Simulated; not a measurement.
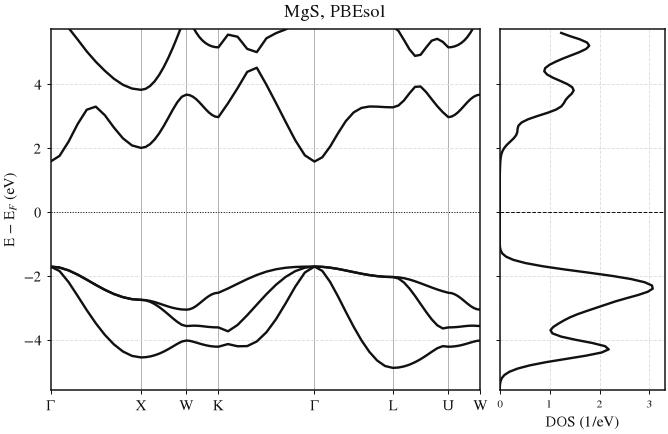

Band structure and density of states. Energies are counted from the Fermi level. The path runs straight from each named point to the next. The DOS curve is built from the levels of the k mesh with Gaussians 0.55 eV wide, which also blur the band edges; ripples of that width can come from the mesh.

### Which Bravais lattice do the labels of the path belong to?

A face-centred cubic lattice: the path Γ–X–W–K–Γ–L–U–W runs through the special points of its Brillouin zone.

Structure: zincblende MgS, space group F-43m (No. 216), 2 atoms in the primitive cell; cubic a = 5.666 Å.

Computed with an electronic-structure code: PBEsol, all-electron LAPW, no spin polarisation, no spin-orbit coupling, 8×8×8 k mesh.

### Metal, semiconductor or insulator, and what is the gap?

The material is gapped. The gap along this path is 3.28 eV and direct: both edges lie at Γ.

### What are the direct gaps at U, Γ and X?

The direct gaps are 5.50 eV at U, 3.28 eV at Γ and 4.75 eV at X.

### How much do the top valence band and the lowest conduction band disperse along the path?

The top valence band spans 1.3 eV and the lowest conduction band 2.9 eV.

### Where is the tallest peak of the filled states in the window?

Within the window shown, the tallest peak of the filled states lies 0.7 eV under the valence-band top, at about 3.1 states per eV and cell.

LDA, GGA and most meta-GGA functionals understate gaps. The usual form of MgS is rocksalt.

Timing: the PBEsol band structure behind this (2 atoms in its input) took 21 s on one thread of Intel Xeon at 2.5 GHz (Skylake/Cascade Lake). Command: `dft run input.yaml --threads 1 --pin off --max-ram 3072MiB --backend cpu --events-out ev --progress --plain --runs-dir out`. The host was shared, and the program was a development build.
